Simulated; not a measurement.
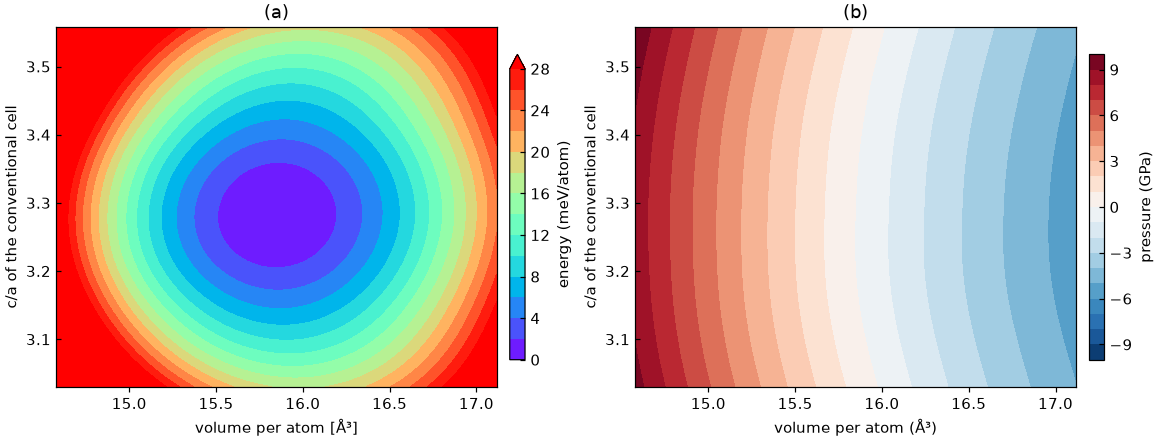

Al (P6_3/mmc, No. 194; 4 atoms in the cell). 
- The energy is mapped over volume and the cell's shape.
- First axis: volume per atom. Second axis: c/a of the conventional cell.
- Nothing is relaxed (symmetry fixes all fractional coordinates).
- The grid has 9 × 9 points.
- Points are written as (first, second).
- Energies are in meV/atom, from the lowest grid point.
- Method: DFT PBE+D3(BJ), scalar-relativistic, plane waves, PAW. Settings: cutoff 420 eV, k-mesh 18×18×6 in the order of the run's cell vectors, gaussian smearing 0.15 eV, no spin polarisation.

Panel (a) is the energy; panel (b) is the computed pressure, in GPa.

Drawn: filled contours, one colour for all values above the top of the scale. Between grid points the surface is interpolated.

Question: How does the pressure vary over the map, and what is it at the lowest grid point?

Answer: It runs from −5.6 GPa at (17.116 Å³, 3.283) to 9.8 GPa at (14.580 Å³, 3.558). At the lowest grid point, (15.848 Å³, 3.283), it is 0.0 GPa. The pressure is minus the slope of the energy with volume, so it vanishes at the true minimum, which need not be a grid point.

PAW datasets: the set soft_1.

Run time: the run behind this (4 atoms in its input) took 5.4 min of wall time on 2 threads of Arm Neoverse V1. The command was `dft run input.yaml --threads 2 --pin off --max-ram 4096MiB --backend cpu --events-out ev --progress --plain --runs-dir out`. The host was shared, and the program was a development build.
